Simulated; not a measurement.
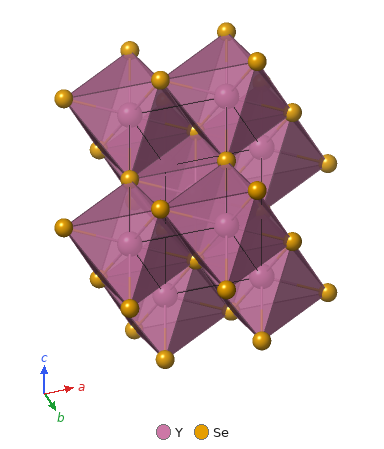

The crystal in a polyhedral representation, seen from a general direction. The edges of the conventional unit cell are marked. Some neighbours outside the box are added.

- The compound is YSe.
- The lattice is body-centred tetragonal and the space group I4/mmm (No. 139).
- In the cell are 2 Y, 2 Se, which makes 2 formula units.
- The polyhedra are YSe6 octahedra; they share corners and edges.
- The neighbours of Y are six Se in an octahedral arrangement. The Se atoms are each bonded to six Y in an octahedral arrangement.
- The bonds build a three-dimensional framework.

It goes back to a structure as deposited in the Crystallography Open Database. The cell was then strained or its atoms displaced on purpose. It was run through an electronic-structure code as a DFT input.

At this level of theory the cell isn't at rest (compressed, at 28 GPa), so its distances can differ from those at equilibrium, the more so the softer the solid.

The PBE single point behind this (2 atoms in its input) took 7.5 s of wall time on one thread (processor not recorded). The program was a development build.
